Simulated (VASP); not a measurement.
**ZrO$_{2}$: dielectric calculation**

System: ZrO$_{2}$ (6 atoms in the cell).
Method: Kohn-Sham DFT of a periodic cell, LDA, VASP PAW LDA potentials, recommended, no spin polarisation (VASP 6.6.1).

The structure derives from an entry of the Crystallography Open Database. It belongs to a series of runs on one base structure; here: grid = ENCUT=400 k=4x4x3 EDIFF=1e-08 PREC=Accurate LREAL=False SIGMA=0.01.

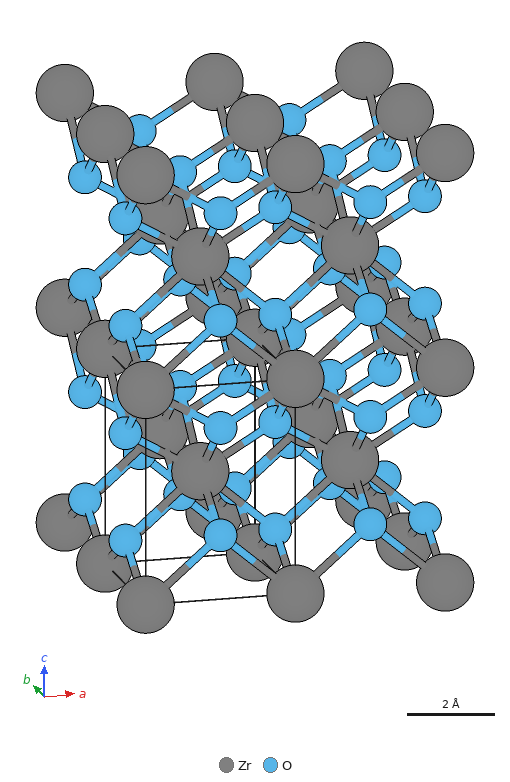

The structure as given in the input (ball-and-stick view of the cell of the calculation, repeated 2 × 2 × 2, seen slightly off an axis). Near neighbours in the crystal (not all of them lie inside the picture): Zr has 8 O at 2.08 to 2.37 Å; O has 4 Zr at 2.08 to 2.37 Å.

INCAR
```
SYSTEM = ZrO2
  PREC = Accurate
  ENCUT = 400
  EDIFF = 1E-8
  ISMEAR = 0
  SIGMA = 0.01
  LREAL = .False.
  LASPH = .True.
  NELM = 100
  ALGO = Normal
  ISIF = 2
  LWAVE = .False.
  LCHARG = .False.
  GGA = CA
  LEPSILON = .True.
```

KPOINTS
```
Automatic mesh
0
Gamma
  4 4 3
  0 0 0
```

POSCAR
```
ZrO2
1.0
    3.5961000000      0.0000000000      0.0000000000
    0.0000000000      3.5961000000      0.0000000000
    0.0000000000      0.0000000000      5.1770000000
Zr O
2 4
Direct
    0.5000000000      0.5000000000      0.5000000000
    0.0000000000      0.0000000000      0.0000000000
    0.5000000000      0.0000000000      0.7970000000
    0.5000000000      0.0000000000      0.2970000000
    0.0000000000      0.5000000000      0.7030000000
    0.0000000000      0.5000000000      0.2030000000
```

Hardware: 1 thread of AMD EPYC (Zen 5), 176 GiB of memory available, shared host.

Launch command:
```bash
cat potpaw_LDA.64/Zr_sv/POTCAR potpaw_LDA.64/O/POTCAR > POTCAR
mpirun -np 1 vasp_std > vasp.out
```

OSZICAR
```
N       E                     dE             d eps       ncg     rms          rms(c)
DAV:   1     0.374477007532E+03    0.37448E+03   -0.24211E+04   672   0.144E+03
DAV:   2    -0.501690880076E+02   -0.42465E+03   -0.41173E+03   916   0.413E+02
DAV:   3    -0.735681056994E+02   -0.23399E+02   -0.23331E+02   984   0.936E+01
DAV:   4    -0.746586333870E+02   -0.10905E+01   -0.10899E+01   956   0.166E+01
DAV:   5    -0.746803657925E+02   -0.21732E-01   -0.21731E-01   868   0.222E+00    0.368E+01
DAV:   6    -0.630559013278E+02    0.11624E+02   -0.66236E+01   796   0.515E+01    0.162E+01
DAV:   7    -0.629565729374E+02    0.99328E-01   -0.43768E+00   936   0.127E+01    0.861E+00
DAV:   8    -0.628655597802E+02    0.91013E-01   -0.33536E-01   760   0.438E+00    0.949E-01
DAV:   9    -0.628619984451E+02    0.35613E-02   -0.63073E-02   832   0.130E+00    0.447E-01
DAV:  10    -0.628613834050E+02    0.61504E-03   -0.18256E-02   784   0.100E+00    0.230E-01
[... 243 further cycles ...]
RMM:  12    -0.814677640863E+00   -0.29346E-04   -0.33896E-04  1459   0.508E-03    0.117E-03
RMM:  13    -0.814690570502E+00   -0.12930E-04   -0.18601E-04  1478   0.313E-03    0.153E-04
RMM:  14    -0.814685550029E+00    0.50205E-05   -0.13581E-04  1505   0.164E-03    0.432E-04
RMM:  15    -0.814690402899E+00   -0.48529E-05   -0.10617E-04  1400   0.948E-04    0.293E-04
RMM:  16    -0.814696451308E+00   -0.60484E-05   -0.88711E-05  1339   0.768E-04    0.108E-04
RMM:  17    -0.814694847789E+00    0.16035E-05   -0.63389E-05  1345   0.436E-04    0.665E-05
RMM:  18    -0.814695626343E+00   -0.77855E-06   -0.53006E-05  1059   0.274E-04    0.618E-05
RMM:  19    -0.814696143070E+00   -0.51673E-06   -0.39558E-05   916   0.189E-04    0.406E-05
RMM:  20    -0.814696669845E+00   -0.52677E-06   -0.32420E-05   809   0.146E-04    0.318E-05
RMM:  21    -0.814697002792E+00   -0.33295E-06   -0.23453E-05   787   0.120E-04    0.675E-06
```

Parts of OUTCAR
```
SYSTEM = ZrO2
   PREC = Accurate
   ENCUT = 400
   EDIFF = 1E-8
   ISMEAR = 0
   LREAL = .False.
   LASPH = .True.
   NELM = 100
   ISIF = 2
   GGA = CA
   LEPSILON = .True.

 Found     12 irreducible k-points:

 Following reciprocal coordinates:
            Coordinates               Weight
  0.000000  0.000000  0.000000      1.000000
  0.250000  0.000000  0.000000      4.000000
  0.500000  0.000000  0.000000      2.000000
  0.250000  0.250000  0.000000      4.000000
  0.500000  0.250000  0.000000      4.000000
  0.500000  0.500000  0.000000      1.000000
   k-points           NKPTS =     12   k-points in BZ     NKDIM =     12   number of bands    NBANDS=     28
   number of dos      NEDOS =    301   number of ions     NIONS =      6
   total plane-waves  NPLWV =  20736
   dimension x,y,z NGX =    24 NGY =   24 NGZ =   36
   dimension x,y,z NGXF=    48 NGYF=   48 NGZF=   72
   ions per type =               2   4
   NGX,Y,Z   is equivalent  to a cutoff of  11.10, 11.10, 11.56 a.u.
   NGXF,Y,Z  is equivalent  to a cutoff of  22.19, 22.19, 23.12 a.u.
 SYSTEM =  ZrO2
   PREC   = accura    normal or accurate (medium, high low for compatibility)
   ISTART =      0    job   : 0-new  1-cont  2-samecut
   ICHARG =      2    charge: 1-file 2-atom 10-const
   ISPIN  =      1    spin polarized calculation?
   LNONCOLLINEAR =      F non collinear calculations
   LSORBIT =      F    spin-orbit coupling
   LASPH  =      T    aspherical Exc in radial PAW
   ENCUT  =  400.0 eV  29.40 Ry    5.42 a.u.   5.86  5.86  8.44*2*pi/ulx,y,z
   NELM   =    100;   NELMIN=  2; NELMDL= -5     # of ELM steps
   EDIFF  = 0.1E-07   stopping-criterion for ELM
   LREAL  =      F    real-space projection
   EDIFFG = 0.1E-06   stopping-criterion for IOM
   NSW    =      0    number of steps for IOM
   IBRION =     -1    ionic relax: 0-MD 1-quasi-New 2-CG
   NFREE  =      0    steps in history (QN), initial steepest desc. (CG)
   ISIF   =      2    stress and relaxation
   ISYM   =      2    0-nonsym 1-usesym 2-fastsym
   POTIM  = 0.5000    time-step for ionic-motion
   TEBEG  =    0.0;   TEEND  =   0.0 temperature during run
   PSTRESS=    0.0 pullay stress
   NELECT =      48.0000    total number of electrons
   NUPDOWN=      -1.0000    fix difference up-down
   EMIN   =  10.00;   EMAX   =-10.00  energy-range for DOS
   EFERMI =   0.00;   METHOD = LEGACY
   ISMEAR =     0;   SIGMA  =   0.01  broadening in eV -4-tet -1-fermi 0-gaus
   EFERMI_NEDOS =   21; number of points for ismear=-14 and -15
   IALGO  =     38    algorithm
   IMIX   =      4    mixing-type and parameters
     AMIX     =   0.40;   BMIX     =  1.00
     AMIX_MAG =   1.60;   BMIX_MAG =  1.00
  volume/ion in A,a.u.               =      11.16        75.30
  Fermi-wavevector in a.u.,A,eV,Ry     =   1.465237  2.768897 29.210631  2.146921
  Thomas-Fermi vector in A             =   2.581118
   LORBIT       =      0    0 simple, 1 ext, 2 COOP (PROOUT), +10 PAW based schemes
   GGA     = CA    functional components
   LHFCALC =     F    Hartree Fock is set to
   AEXX    =    0.0000 exact exchange contribution
   IVDW    =     0    specifies the selected vdW correction
   LEPSILON=     T    determine dielectric tensor
   LRPA    =     F    only Hartree local field effects (RPA)
 non-spin polarized calculation
 Gauss-broadening in eV      SIGMA  =   0.01
  energy-cutoff  :      400.00
  volume of cell :       66.95
 maximum number of plane-waves:      1240
 NGX is ok and might be reduce to    24
   NGX = 11   NGY = 11   NGZ = 17

--------------------------------------- Ionic step        1  -------------------------------------------

 number of electron      47.9999968 magnetization

 E-fermi :   6.2347     XC(G=0): -12.1861     alpha+bet :-15.4904

 val. band max:        6.1601893735   @ k =   0.2500   0.2500   0.0000
 cond. band min:      10.0701571970   @ k =   0.0000   0.0000   0.0000
 fundamental gap:      3.9099678235
 Fermi energy:         6.2347442426

 k-point     1 :       0.0000    0.0000    0.0000
  band No.  band energies     occupation
      1     -40.9048      2.00000
      2     -40.8466      2.00000
      3     -19.6527      2.00000
      4     -19.1011      2.00000
      5     -19.1011      2.00000
      6     -18.9627      2.00000
      7     -18.9386      2.00000
      8     -18.9386      2.00000
      9     -11.1515      2.00000
     10      -9.8669      2.00000
     11      -9.1547      2.00000
     12      -8.8301      2.00000
     13       1.0649      2.00000
     14       1.4298      2.00000
     15       1.5795      2.00000
     16       1.5795      2.00000
     17       3.6727      2.00000
     18       3.6727      2.00000
     19       4.8906      2.00000
     20       4.8906      2.00000
     21       5.6054      2.00000
     22       6.0426      2.00000
     23       6.0426      2.00000
     24       6.0568      2.00000
     25      10.0702      0.00000
     26      10.5683      0.00000
     27      11.2085      0.00000
     28      11.3659      0.00000

 k-point     2 :       0.2500    0.0000    0.0000
  band No.  band energies     occupation
      1     -40.8875      2.00000
      2     -40.8463      2.00000
      3     -19.5210      2.00000
      4     -19.3178      2.00000
      5     -19.2001      2.00000
      6     -19.0680      2.00000
      7     -19.0129      2.00000
      8     -18.9528      2.00000
      9     -10.6119      2.00000
     10      -9.6822      2.00000
     11      -9.2607      2.00000
     12      -9.0538      2.00000
     13       1.2838      2.00000
     14       1.6681      2.00000
     15       1.9885      2.00000
     16       2.8385      2.00000
     17       3.1706      2.00000
     18       3.6802      2.00000
     19       4.3272      2.00000
     20       4.5466      2.00000
     21       5.0878      2.00000
     22       5.4464      2.00000
     23       5.9508      2.00000
     24       6.1492      2.00000
     25      10.7636      0.00000
     26      10.8926      0.00000
     27      10.9055      0.00000
     28      11.4268      0.00000

 k-point     3 :       0.5000    0.0000    0.0000
  band No.  band energies     occupation
      1     -40.8581      2.00000
      2     -40.8581      2.00000
      3     -19.4901      2.00000
      4     -19.4901      2.00000
      5     -19.2170      2.00000
      6     -19.2170      2.00000
      7     -19.0009      2.00000
      8     -19.0009      2.00000
      9      -9.8430      2.00000
     10      -9.8430      2.00000
     11      -9.2797      2.00000
     12      -9.2797      2.00000
     13       1.8450      2.00000
     14       1.8450      2.00000
     15       3.0764      2.00000
     16       3.0764      2.00000
     17       3.4231      2.00000
     18       3.4231      2.00000
     19       4.0216      2.00000
     20       4.0216      2.00000
     21       4.7139      2.00000
     22       4.7139      2.00000
     23       6.0553      2.00000
     24       6.0553      2.00000
     25      10.5013      0.00000
     26      10.5013      0.00000
     27      11.4760      0.00000
     28      11.4760      0.00000

 k-point     4 :       0.2500    0.2500    0.0000
  band No.  band energies     occupation
      1     -40.8728      2.00000
      2     -40.8435      2.00000
      3     -19.4219      2.00000
      4     -19.4098      2.00000
      5     -19.3525      2.00000
      6     -19.1537      2.00000
      7     -19.0503      2.00000
      8     -19.0310      2.00000
      9     -10.0999      2.00000
     10      -9.4024      2.00000
     11      -9.4011      2.00000
     12      -9.2819      2.00000
     13       1.7653      2.00000
     14       2.0611      2.00000
     15       2.0698      2.00000
     16       2.2950      2.00000
     17       2.7998      2.00000
     18       3.9611      2.00000
     19       4.1599      2.00000
     20       4.2492      2.00000
     21       5.1871      2.00000
     22       5.9296      2.00000
     23       5.9693      2.00000
     24       6.1602      2.00000
     25      10.8964      0.00000
     26      11.1546      0.00000
     27      11.2306      0.00000
     28      11.2717      0.00000

 k-point     5 :       0.5000    0.2500    0.0000
  band No.  band energies     occupation
      1     -40.8494      2.00000
      2     -40.8494      2.00000
      3     -19.5712      2.00000
      4     -19.5712      2.00000
      5     -19.1988      2.00000
      6     -19.1988      2.00000
      7     -19.0972      2.00000
      8     -19.0972      2.00000
      9      -9.5524      2.00000
     10      -9.5524      2.00000
     11      -9.3368      2.00000
     12      -9.3368      2.00000
     13       1.6174      2.00000
     14       1.6174      2.00000
     15       2.6024      2.00000
     16       2.6024      2.00000
     17       3.2673      2.00000
     18       3.2673      2.00000
     19       4.7748      2.00000
     20       4.7748      2.00000
     21       5.4563      2.00000
     22       5.4563      2.00000
     23       5.8505      2.00000
     24       5.8505      2.00000
     25      10.9732      0.00000
     26      10.9732      0.00000
     27      11.2667      0.00000
     28      11.2667      0.00000

 k-point     6 :       0.5000    0.5000    0.0000
  band No.  band energies     occupation
      1     -40.8406      2.00000
      2     -40.8406      2.00000
      3     -19.7036      2.00000
      4     -19.7036      2.00000
      5     -19.1968      2.00000
      6     -19.1968      2.00000
      7     -19.1110      2.00000
      8     -19.1110      2.00000
      9      -9.6815      2.00000
     10      -9.6815      2.00000
     11      -8.9734      2.00000
     12      -8.9734      2.00000
     13       0.8027      2.00000
     14       0.8027      2.00000
     15       3.4566      2.00000
     16       3.4566      2.00000
     17       3.4956      2.00000
     18       3.4956      2.00000
     19       5.0380      2.00000
     20       5.0380      2.00000
     21       5.3008      2.00000
     22       5.3008      2.00000
     23       5.8601      2.00000
     24       5.8601      2.00000
     25      11.2066      0.00000
     26      11.2066      0.00000
     27      11.4142      0.00000
     28      11.4142      0.00000

 [... further k-points ...]

  FORCE on cell =-STRESS in cart. coord.  units (eV):
  Direction    XX          YY          ZZ          XY          YZ          ZX
  --------------------------------------------------------------------------------------
  -------------------------------------------------------------------------------------
  Total       -5.3119439     -5.3119439     -4.9732215      0.0000000      0.0000000      0.0000000
  in kB     -127.1224870   -127.1224870   -119.0163704      0.0000000      0.0000000      0.0000000
  external PRESSURE =    -124.4204481 kB  Pullay stress =       0.0000000 kB

 VOLUME and BASIS-vectors are now :
 -----------------------------------------------------------------------------
  energy-cutoff  :      400.00
  volume of cell :       66.95
      direct lattice vectors                 reciprocal lattice vectors
     3.596100000  0.000000000  0.000000000     0.278079030  0.000000000  0.000000000
     0.000000000  3.596100000  0.000000000     0.000000000  0.278079030  0.000000000
     0.000000000  0.000000000  5.177000000     0.000000000  0.000000000  0.193162063

 POSITION                                       TOTAL-FORCE (eV/Angst)
 -----------------------------------------------------------------------------------
      1.79805      1.79805      2.58850        -0.000000     -0.000000      0.000000
      0.00000      0.00000      0.00000        -0.000000      0.000000      0.000000
      1.79805      0.00000      4.12607        -0.000000      0.000000      0.063869
      1.79805      0.00000      1.53757         0.000000      0.000000      0.063869
      0.00000      1.79805      3.63943         0.000000      0.000000     -0.063869
      0.00000      1.79805      1.05093        -0.000000      0.000000     -0.063869
 -----------------------------------------------------------------------------------
    total drift:                                0.000000      0.000000     -0.000000

  FREE ENERGIE OF THE ION-ELECTRON SYSTEM (eV)
  ---------------------------------------------------
  free  energy   TOTEN  =       -62.8611876433 eV

  energy  without entropy=      -62.8611876433  energy(sigma->0) =      -62.86118764

 HEAD OF MICROSCOPIC STATIC DIELECTRIC TENSOR (INDEPENDENT PARTICLE, excluding Hartree and local field effects)
 ------------------------------------------------------
           6.012112     0.000000    -0.000000
           0.000000     6.012112     0.000000
          -0.000000     0.000000     5.476837
 ------------------------------------------------------

 Free energy of the ion-electron system (eV)
  ---------------------------------------------------
  ---------------------------------------------------
  free energy    TOTEN  =        -0.92569695 eV

  energy without entropy =       -0.92569695

------------------------ aborting loop because EDIFF is reached ----------------------------------------

--------------------------------------- Ionic step        2  -------------------------------------------

------------------------ aborting loop because EDIFF is reached ----------------------------------------

--------------------------------------- Ionic step        3  -------------------------------------------

 Free energy of the ion-electron system (eV)
  ---------------------------------------------------
  ---------------------------------------------------
  free energy    TOTEN  =        -0.81469700 eV

  energy without entropy =       -0.81469700

------------------------ aborting loop because EDIFF is reached ----------------------------------------

 PIEZOELECTRIC TENSOR FIELD DIRECTION 3  (e Angst)
 -----------------------------------------------------------------------------
     0.00030  0.00000  0.00000           ( -0.00001  0.00000  0.00000)
     0.00000  0.00030  0.00000           (  0.00000 -0.00001  0.00000)
     0.00000  0.00000 -0.00103           (  0.00000  0.00000 -0.00006)

 PIEZOELECTRIC TENSOR FIELD DIRECTION 3  (C/m^2)
 -----------------------------------------------------------------------------
     0.00007  0.00000  0.00000
     0.00000  0.00007  0.00000
     0.00000  0.00000 -0.00025

 MACROSCOPIC STATIC DIELECTRIC TENSOR (including local field effects in DFT)
 ------------------------------------------------------
           5.803929     0.000000     0.000000
           0.000000     5.803929     0.000000
           0.000000    -0.000000     5.221627
 ------------------------------------------------------

 PIEZOELECTRIC TENSOR (including local field effects)  for field in x, y, z        (e  Angst)
          XX          YY          ZZ          XY          YZ          ZX
  --------------------------------------------------------------------------------
  x     0.00000    -0.00000     0.00000     0.00000     0.00000     0.00000
  y     0.00000    -0.00000     0.00000     0.00000     0.00000     0.00000
  z     0.00000     0.00000     0.00000     0.00000     0.00000     0.00000

 PIEZOELECTRIC TENSOR (including local field effects)  for field in x, y, z        (C/m^2)
          XX          YY          ZZ          XY          YZ          ZX
  --------------------------------------------------------------------------------
  x     0.00000    -0.00000     0.00000     0.00000     0.00000     0.00000
  y     0.00000    -0.00000     0.00000     0.00000     0.00000     0.00000
  z     0.00000     0.00000     0.00000     0.00000     0.00000     0.00000

 BORN EFFECTIVE CHARGES (including local field effects) (in |e|, cummulative output)
 ---------------------------------------------------------------------------------
 ion    1
    1     5.74932     0.00000    -0.00000
    2     0.00000     5.74932     0.00000
    3     0.00000     0.00000     4.98492
 ion    2
    1     5.74932     0.00000    -0.00000
    2     0.00000     5.74932     0.00000
    3     0.00000     0.00000     4.98492
 ion    3
    1    -3.61897     0.00000    -0.00000
    2     0.00000    -2.13035     0.00000
    3     0.00000     0.00000    -2.49246
 ion    4
    1    -2.13035     0.00000     0.00000
    2     0.00000    -3.61897     0.00000
    3     0.00000     0.00000    -2.49246
 ion    5
    1    -3.61897     0.00000    -0.00000
    2     0.00000    -2.13035     0.00000
    3     0.00000     0.00000    -2.49246
 ion    6
    1    -2.13035     0.00000     0.00000
    2     0.00000    -3.61897     0.00000
    3     0.00000     0.00000    -2.49246
```

CONTCAR
```
ZrO2
   1.00000000000000
     3.5960999999999999    0.0000000000000000    0.0000000000000000
     0.0000000000000000    3.5960999999999999    0.0000000000000000
     0.0000000000000000    0.0000000000000000    5.1769999999999996
  Zr              O
     2     4
Direct
     0.5000000000000000    0.5000000000000000    0.5000000000000000
     0.0000000000000000    0.0000000000000000    0.0000000000000000
     0.5000000000000000    0.0000000000000000    0.7969999999999970
     0.5000000000000000    0.0000000000000000    0.2969999999999970
     0.0000000000000000    0.5000000000000000    0.7030000000000030
     0.0000000000000000    0.5000000000000000    0.2030000000000030

  0.00000000E+00  0.00000000E+00  0.00000000E+00
  0.00000000E+00  0.00000000E+00  0.00000000E+00
  0.00000000E+00  0.00000000E+00  0.00000000E+00
  0.00000000E+00  0.00000000E+00  0.00000000E+00
  0.00000000E+00  0.00000000E+00  0.00000000E+00
  0.00000000E+00  0.00000000E+00  0.00000000E+00
```

Results in brief

| quantity | value |
| --- | --- |
| outcome | converged |
| space group (tolerance 0.01 Å) | P4₂/nmc (137) |
| electrons treated | 48 |
| Fermi energy of the self-consistent step | 6.235 eV |
| gap on the k-point mesh | 3.91 eV |
| ε∞ (xx, yy, zz) | 5.80, 5.80, 5.22 |
| wall time | 2.9 min |
| peak memory | 0.16 GiB |

Settings chosen away from the usual ones: grid = ENCUT=400 k=4x4x3 EDIFF=1e-08 PREC=Accurate LREAL=False SIGMA=0.01. The settings depart from the standard set-up of this series, which can bear on the numbers.
